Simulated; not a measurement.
## Electronic structure of Sn2Pt (slab) in real space

```xyz
9
Lattice="4.6340 0.0000 0.0000 -2.3170 4.0132 0.0000 0.0000 0.0000 25.4051" Properties=species:S:1:pos:R:3 pbc="T T T"
Sn    2.3170    1.3377    7.6129
Sn    0.0000    0.0000    9.1753
Pt    2.3170    1.3377   10.4191
Sn    0.0000    2.6755   11.3230
Sn    2.3170    1.3377   13.1842
Pt    0.0000    2.6755   14.1760
Sn    0.0000    0.0000   15.0248
Sn    0.0000    2.6755   17.2066
Pt    0.0000    0.0000   17.6197
```

Theory: DFT PBE, scalar-relativistic, plane waves, PAW.

Core electrons are frozen (PAW), and the valence fields are smoothed inside the atomic spheres.

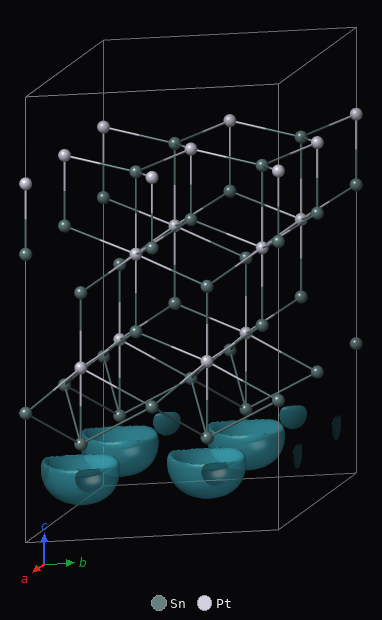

Figure 1. Isosurface of the ELF at 0.55 (cyan), seen slightly off an axis. Core shells and regions of very low density are left out. Sticks mark near contacts.

### What do the ELF domains correspond to?

At this value the surface marks out one lobe on Sn, pointing away from the bonds (lone pairs), counted in one cell of 9 atoms. Counts are for one cell; the picture repeats the cell along the surface.


Sn–Pt (2.59 Å): the ELF is about 0.40 at the midpoint. Sn–Sn (3.10 Å): the ELF is about 0.50 at the midpoint (no localised pair shows between them).

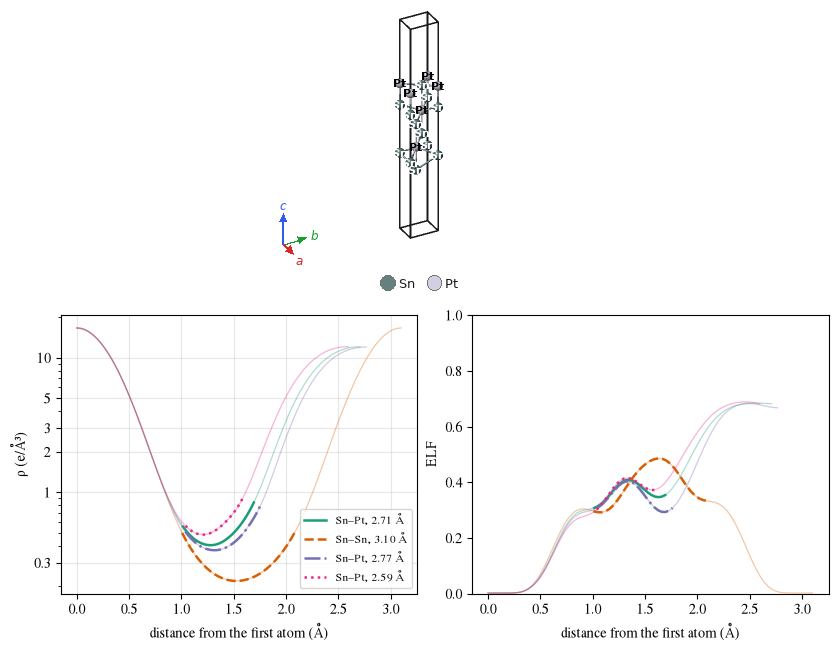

Figure 2. Valence pseudo-density and electron localisation function along straight lines between neighbouring atoms. Thin, pale parts lie inside the atomic spheres. The structure is drawn too.

### Compare the contacts.

Sn–Pt (2.71 Å): ρ is about 0.41 e/Å³ halfway; the ELF is about 0.40 at the midpoint.
Sn–Sn (3.10 Å): the density is about 0.22 e/Å³ at the midpoint; the ELF is about 0.50 at the midpoint; no localised pair shows between them.
Sn–Pt (2.77 Å): ρ is about 0.38 e/Å³ halfway; the ELF is about 0.40 at the midpoint; no localised pair shows between them.
Sn–Pt (2.59 Å): ρ is about 0.51 e/Å³ halfway; the ELF is about 0.40 at the midpoint.

### Does the calculation make it a metal, or give it a gap?

It has no gap at the Fermi level at this level of theory.

Run time: a run of the PBE relaxation behind this (9 atoms in its input) needed 1.8 min (wall time) on 4 threads of Arm Neoverse V2, with a peak memory of 1.3 GiB. The command was `dft run input.yaml --threads 4 --pin off --max-ram 10240MiB --backend cpu --events-out ev --progress --plain --runs-dir out`. The host was shared, and the program was a development build.
